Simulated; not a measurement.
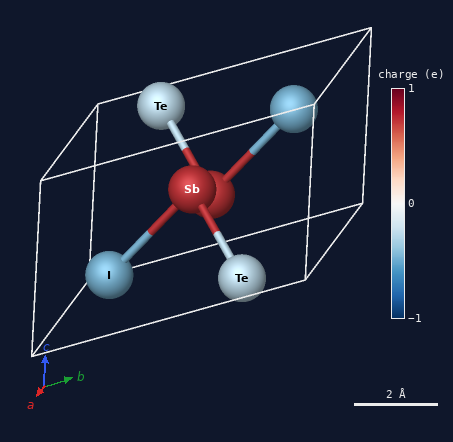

A ball-and-stick picture of a crystal structure, seen slightly off an axis. The wireframe shows the simulation cell. The atoms of this SbTeI cell are coloured by their Bader charge.

Method used: unnamed code, DFT, PAW plane waves, r2SCAN. It ran with a cutoff energy of 500 eV, a 3×3×5 sampling of the Brillouin zone, Fermi-Dirac smearing of 0.1 eV, no spin polarisation.

### Summarise the charge transfer.

Most positive: Sb; most negative: I. Charges: about Sb +0.7 e; Te -0.3 e; I -0.5 e.

The model is a structure as deposited in the Crystallography Open Database, scaled to 101.4 % of the listed volume; its atoms and cell weren't optimised. It went into a calculation with the program.

Time and hardware: the run behind this (6 atoms in its input) took 51 s (wall time) on one thread (processor not recorded). The program was a development build.
